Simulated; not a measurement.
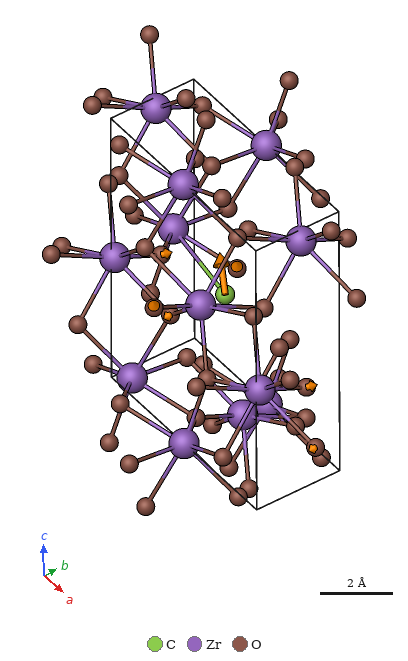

A relaxation of a defect cell of composition Zr7CO16. The starting structure is drawn; orange arrows show the displacements, at their true length.

A ball-and-stick model of the cell of the calculation (origin shifted), seen slightly off an axis.

Method: DFT PBE, scalar-relativistic, plane waves, PAW.

The input:
```yaml
crystal:
  lattice:
    - [-4.2974407741, 0.0, -5.2917550941]
    - [5.1895664815, 5.2420801746, -0.011986386]
    - [5.1895664815, -5.2420801746, -0.011986386]
  atoms:
    - { symbol: C, position: [0.2100338419, 0.4452362339, 0.4890297915] }
    - { symbol: Zr, position: [0.2100338419, 0.9452362339, 0.9890297915] }
    - { symbol: Zr, position: [0.7100338419, 0.4890297915, 0.9452362339] }
    - { symbol: Zr, position: [0.7100338419, 0.9890297915, 0.4452362339] }
    - { symbol: Zr, position: [0.2899661581, 0.0109702085, 0.5547637661] }
    - { symbol: Zr, position: [0.2899661581, 0.5109702085, 0.0547637661] }
    - { symbol: Zr, position: [0.7899661581, 0.0547637661, 0.0109702085] }
    - { symbol: Zr, position: [0.7899661581, 0.5547637661, 0.5109702085] }
    - { symbol: O, position: [0.1499981753, 0.6943158908, 0.52066632] }
    - { symbol: O, position: [0.1499981753, 0.1943158908, 0.02066632] }
    - { symbol: O, position: [0.6499981753, 0.02066632, 0.6943158908] }
    - { symbol: O, position: [0.6499981753, 0.52066632, 0.1943158908] }
    - { symbol: O, position: [0.9755306553, 0.3906502659, 0.1338962514] }
    - { symbol: O, position: [0.9755306553, 0.8906502659, 0.6338962514] }
    - { symbol: O, position: [0.5244693447, 0.3661037486, 0.6093497341] }
    - { symbol: O, position: [0.5244693447, 0.8661037486, 0.1093497341] }
    - { symbol: O, position: [0.4755306553, 0.1338962514, 0.8906502659] }
    - { symbol: O, position: [0.4755306553, 0.6338962514, 0.3906502659] }
    - { symbol: O, position: [0.0244693447, 0.1093497341, 0.3661037486] }
    - { symbol: O, position: [0.0244693447, 0.6093497341, 0.8661037486] }
    - { symbol: O, position: [0.3500018247, 0.47933368, 0.8056841092] }
    - { symbol: O, position: [0.3500018247, 0.97933368, 0.3056841092] }
    - { symbol: O, position: [0.8500018247, 0.8056841092, 0.97933368] }
    - { symbol: O, position: [0.8500018247, 0.3056841092, 0.47933368] }
  host:
    lattice:
      - [5.1895664815, 0.0, -0.011986386]
      - [0.0, 5.2420801746, 0.0]
      - [-0.8921257074, 0.0, 5.3037414801]
    atoms:
      - { symbol: Zr, position: [0.7242321835, 0.9562064424, 0.7899661581] }
      - { symbol: Zr, position: [0.7242321835, 0.5437935576, 0.2899661581] }
      - { symbol: Zr, position: [0.2757678165, 0.4562064424, 0.7100338419] }
      - { symbol: Zr, position: [0.2757678165, 0.0437935576, 0.2100338419] }
      - { symbol: O, position: [0.0649840355, 0.1736495708, 0.8500018247] }
      - { symbol: O, position: [0.0649840355, 0.3263504292, 0.3500018247] }
      - { symbol: O, position: [0.549015862, 0.2567540145, 0.0244693447] }
      - { symbol: O, position: [0.450984138, 0.7567540145, 0.4755306553] }
      - { symbol: O, position: [0.549015862, 0.2432459855, 0.5244693447] }
      - { symbol: O, position: [0.450984138, 0.7432459855, 0.9755306553] }
      - { symbol: O, position: [0.9350159645, 0.6736495708, 0.6499981753] }
      - { symbol: O, position: [0.9350159645, 0.8263504292, 0.1499981753] }
basis:
  ecutwfc: 420
  xc_grid: 2
kpoints:
  mp_grid: { grid: [2, 2, 2], shift: [0.5, 0.5, 0.5] }
hamiltonian:
  xc: pbe
scf:
  occupations: { method: gaussian, width: 0.02 }
output:
  forces: true
  stress: false
  eigenvalues: true
  charged_corrections: { defect_position: [0.21003384, 0.44523623, 0.48902979] }
  write_density: true
  write_potential: true
  elf: true
  volumetric_format: npy
relax:
  adjacent_minimum: "off"
  f_tol: 0.03
  max_steps: 40
```

Command:
```bash
dft run input.yaml --threads 8 --pin off --max-ram 16384MiB --backend cpu --events-out ev --progress --plain --runs-dir out
```

### Describe the change and its energy.

The largest move is that of C1, 1.29 Å along [−1 1 2]. Largest moves by element: C 1.29 Å, O 0.36 Å, Zr 0.22 Å. The cell doesn't change. Among the contacts that change: C1–O24 2.167 → 1.315 Å, C1–O9 2.083 → 1.284 Å, C1–O21 2.058 → 1.285 Å, C1–Zr8 3.366 → 2.606 Å. New near contacts form: C1–O21 (2.06 → 1.28 Å), C1–O24 (2.17 → 1.31 Å), C1–O9 (2.08 → 1.28 Å). Bond angles that change, for instance: Zr4–O24–Zr8 145.8° → 131.3°, Zr5–O14–Zr8 101.8° → 113.2°, Zr5–O9–Zr8 109.5° → 98.7°. Over 12 accepted moves (13 points after the start) the energy falls by 10.929 eV per cell of the calculation. Largest force component: 1.7 eV/Å at the start, 0.017 eV/Å at the end. The line search rejected the trial step at point 10 of the run, counted from 0. Cost: 47 s on 8 threads of Arm Neoverse V2, with other jobs on the host, peak memory 0.85 GiB.

Limits of the set-up: the periodic images lie only 6.8 Å apart, so the values are limited by the cell's size.
